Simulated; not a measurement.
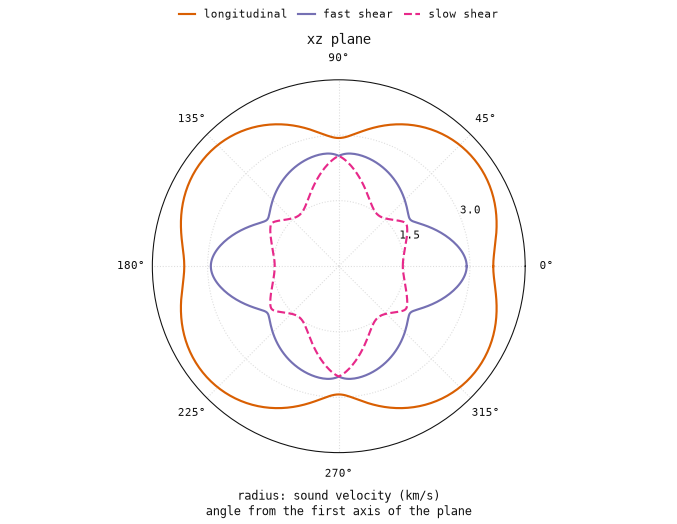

The figure shows the sound velocities against the direction of travel in the xz plane, from the elastic constants and the density for GeSb₄Te₄, space group P-3m1 (No. 164).

The given structure:
```
CELL_PARAMETERS angstrom
4.26655 0.00000 0.00000
-2.13328 3.69494 0.00000
0.00000 0.00000 16.97954
ATOMIC_POSITIONS crystal
Ge 0.00000 0.00000 0.00000
Sb 0.33333 0.66667 0.54590
Sb 0.66667 0.33333 0.45410
Sb 0.66667 0.33333 0.78721
Sb 0.33333 0.66667 0.21279
Te 0.33333 0.66667 0.90311
Te 0.66667 0.33333 0.09689
Te 0.00000 0.00000 0.68615
Te 0.00000 0.00000 0.31385
```

Calculation: elastic stress-strain coefficients at zero temperature from small strains of the given cell, Voigt order xx yy zz yz xz xy, Cartesian axes of the cell vectors; plane waves with PAW datasets, Γ-centred k mesh. Level: PBEsol, no spin polarisation.

wave cutoff 420 eV; k mesh 12×12×2; occupations Fermi–Dirac; smearing width 0.15 eV; ions relaxed; strain amplitude 0.005.

How fast does sound travel along the Cartesian axes?

Answer. Along x the longitudinal wave runs at 3.53 km/s and the transverse ones at 2.93 and 1.47 km/s; along y the longitudinal wave runs at 3.71 km/s and the transverse ones at 2.26 and 2.08 km/s; along z the longitudinal wave runs at 2.93 km/s and the transverse ones at 2.52 and 2.52 km/s; along x + y they run at 3.64, 2.67 and 1.68 km/s (density 6.64 g/cm³).

Caveats: metal sensitive to the k mesh.

Timing: the PBEsol elastic-constant run behind this (9 atoms in its input) took 11 min (wall time) on 4 threads of Intel Xeon 6975P-C (Granite Rapids), with a peak memory of 2.1 GiB. Command: `dft run input.yaml --threads 4 --pin off --max-ram 12288MiB --backend cpu --events-out ev --progress --plain --runs-dir out`. The host was shared with other jobs. The program was a development build.
